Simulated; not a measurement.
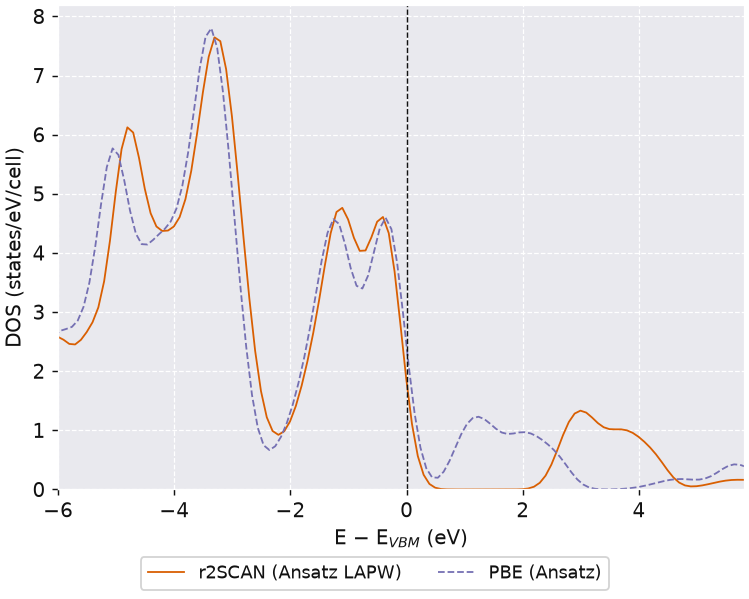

Total densities of states of cubic perovskite-type KNiF3, space group Pm-3m, 5 atoms in the cell (cubic a = 4.000 Å), by two methods on the same cell. The DOS curves are built from the levels of the k mesh with Gaussians 0.55 eV wide, which also blur the band edges; ripples of that width can come from the mesh. Each is counted from its own valence-band top.

**How do the methods compare?**

r2SCAN (LAPW) gives a gap of 2.62 eV and PBE gives a gap of 0.81 eV.

Settings. r2SCAN (LAPW): all-electron LAPW, collinear spin, ferromagnetic start, no spin-orbit coupling, 7×7×7 k mesh, Fermi-Dirac smearing of 0.05 eV. PBE: built-in PAW, collinear spin, ferromagnetic start, no spin-orbit coupling, 7×7×7 k mesh, 420 eV cutoff, Fermi-Dirac smearing of 0.05 eV.

Gaps are the smallest over all k points computed. The two runs differ in basis as well. The cell is at 5 GPa in PBE and 0 GPa in r2SCAN (LAPW). The run ends ferromagnetic, with 2.00 μB a cell. A cell with one magnetic atom can't hold antiferromagnetic order, which such compounds often take. LDA, GGA and most meta-GGA functionals understate gaps. PBE: odd divisions of the mesh miss points on the zone boundary, where band edges often lie, so the gap on the mesh can be too wide. r2SCAN (LAPW): the mesh misses the band edges, which the band path finds closer together.

Wall time of the runs with 5 atoms in the input: PBE single point, 5.9 s on 2 threads of Intel Xeon at 2.7 GHz; r2SCAN band structure, 67 s on 4 threads of Intel Xeon at 2.5 GHz (Skylake/Cascade Lake). The times give a sense of scale, and aren't a controlled comparison. The hosts were shared with other jobs. The program was a development build.
